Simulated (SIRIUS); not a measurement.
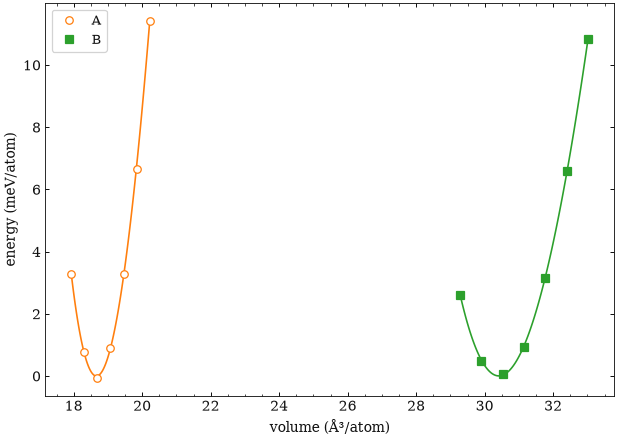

The figure compares two calculations of the energy against volume, each curve from its own zero. The first is for KF, space group Fm-3m (No. 225).

The cell holds 2 atoms.

Computed with SIRIUS 7.12.0: all-electron LAPW DFT, no spin polarisation; energies at scaled volumes of the given cell, shape and fractions fixed, counted from the fit's minimum, third-order Birch-Murnaghan fit. Level: PBEsol.

k mesh 9×9×9; occupations Fermi–Dirac; smearing width 0.05 eV; potentials all electron FP LAPW; program settings basis apw+lo standard, gk cutoff 4.48 1/bohr, pw cutoff 23 1/bohr.

In the second, F is replaced by Cl on all its sites, which gives KCl in the same structure.

Q: Which of A and B is the second calculation, and what did the change do?

A: B. The equilibrium volume rises from 18.66 to 30.41 Å³/atom (+63 %) and the bulk modulus falls from 33.4 to 18.4 GPa (−45 %).

V0 and the bulk modulus come from third-order Birch–Murnaghan fits.

Time and hardware: of two timed runs behind this (PBEsol equation of state; inputs of 2 atoms), the shorter took 5.1 min of wall time and the longer 19 min, on one thread of AMD EPYC 7571 or AMD EPYC 7R43 (Zen 3). The hosts were shared with other jobs.
